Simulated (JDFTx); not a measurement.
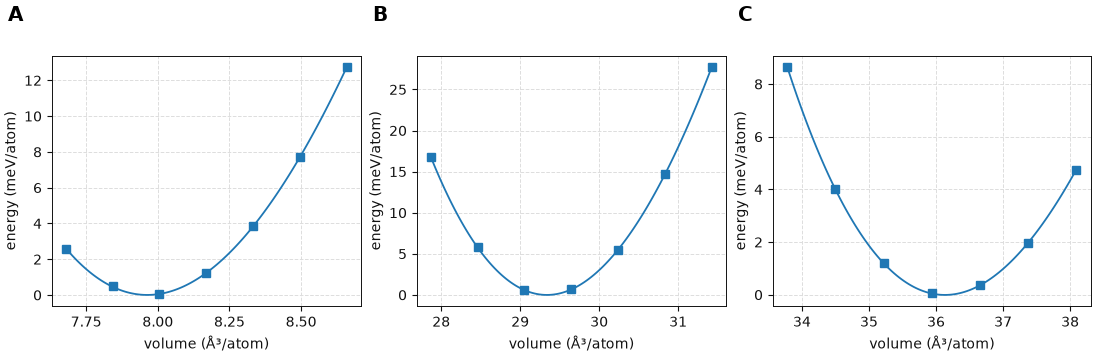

Each panel shows the energy against volume for one of these solids: KBr, Fm-3m (No. 225); LiF, Fm-3m (No. 225); YSb, Fm-3m (No. 225).

Calculation (JDFTx 1.7.0 (patched build)): plane-wave DFT, no spin polarisation; energies at scaled volumes of the given cell, shape and fractions fixed, counted from the fit's minimum, third-order Birch-Murnaghan fit. Level: r2SCAN.

**Which panel belongs to which solid?**

A is LiF (energy from 0.03 meV/atom to 12.75 meV/atom, V0 7.963 Å³/atom, B0 77.5 GPa); B is YSb (energy from 0.58 meV/atom to 27.73 meV/atom, V0 29.34 Å³/atom, B0 67.1 GPa); C is KBr (energy from 0.05 meV/atom to 8.64 meV/atom, V0 36.13 Å³/atom, B0 15.9 GPa).

For KBr, limits of the calculation: metagga forces on grid.

For LiF, limits of the calculation: metagga forces on grid.

For YSb, limits of the calculation: coarse mesh; metagga forces on grid.
